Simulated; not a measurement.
Cell and atoms:

```xyz
2
Lattice="3.2560 0.0000 0.0000 0.0000 3.2560 0.0000 0.0000 0.0000 3.2560" Properties=species:S:1:pos:R:3 pbc="T T T"
Sc    1.6280    1.6280    1.6280
Cu    0.0000    0.0000    0.0000
```

Q: Give a crystallographic description of this input.

A: Formula: ScCu. The atoms follow space group Pm-3m (No. 221); the Bravais lattice is primitive cubic. It belongs to the family called caesium chloride (CsCl, B2) type. The cell comprises 1 formula unit: 1 Sc, 1 Cu. The coordination shell of Sc holds eight Cu in a cubic arrangement at 2.82 Å. Cu is linked to eight Sc in a cubic arrangement at 2.82 Å. The bonds build a three-dimensional framework.

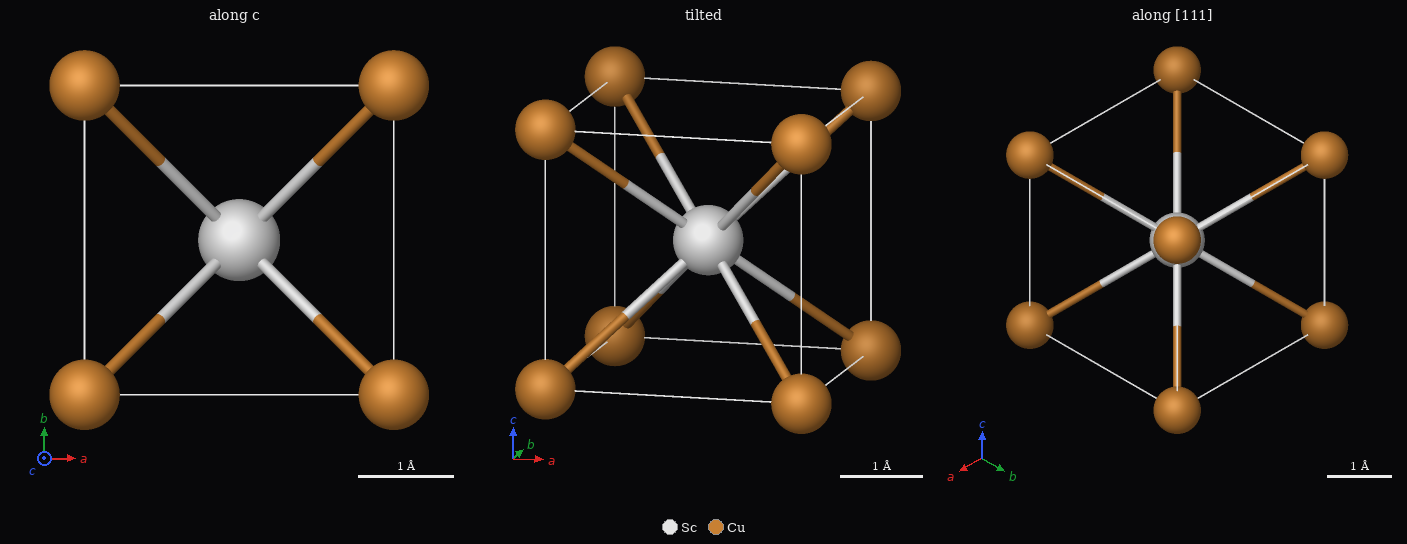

Drawn in the ball-and-stick manner and seen along the c axis, slightly off an axis and along [111]. The parallelepiped is the conventional unit cell. Colours: scandium white, copper orange.

The structure was taken from a structure as deposited in the Crystallography Open Database. Earlier steps of the study may have refined or changed the cell and positions. It was run through an electronic-structure code as a DFT input.

The PBE single point behind this (2 atoms in its input) took 0.49 s of wall time on 2 threads of Arm Neoverse V2, with a peak memory of 0.29 GiB. Launch command: `dft run input.yaml --threads 2 --pin off --max-ram 5120MiB --backend cpu --events-out ev --progress --plain --runs-dir out`. The host was shared, and the program was a development build.
